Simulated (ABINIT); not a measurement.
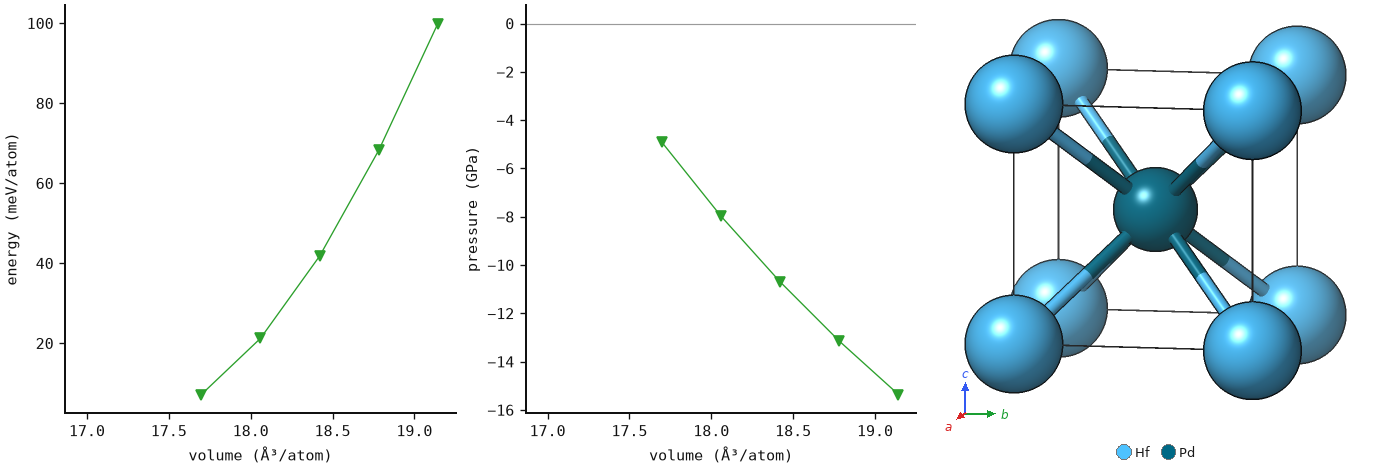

The picture above shows the energy and pressure against volume for HfPd, space group Pm-3m (No. 221). The conventional cell is drawn beside the plot.

Cell as given: a = 3.306 Å, b = 3.306 Å, c = 3.306 Å, α = 90.00°, β = 90.00°, γ = 90.00°; 2 atoms.

Calculation (ABINIT 10.8.3): plane-wave DFT, no spin polarisation; energies at scaled volumes of the given cell, shape and fractions fixed, counted from the fit's minimum, third-order Birch-Murnaghan fit. Level: LDA-PZ.

```json
{"setting": "k mesh", "value": "8×8×8"}
{"setting": "occupations", "value": "Fermi–Dirac"}
{"setting": "smearing width", "value": "0.05 eV"}
{"setting": "potentials", "value": "JTH PAW LDA v2.0"}
{"setting": "wave cutoff", "value": "625.9 eV"}
{"setting": "program settings", "value": "ecut fine grid 1224.51 eV"}
```

The points at volume 16.98 Å³/atom and 17.34 Å³/atom are left out of the plot. What values does the calculation give there?

```tsv
volume (Å³/atom)	energy (meV/atom)	pressure (GPa)
16.98	1.90	2.30
17.34	0.49	-1.51
```

Limits of the calculation: pressures at fixed basis lie under the slope of the energies.

The LDA-PZ equation of state behind this (2 atoms in its input) took 6.1 min of wall time on one thread of Arm Neoverse V1. The command was `abinit run.abi > log 2>&1`. The host was shared, so the time is rough.
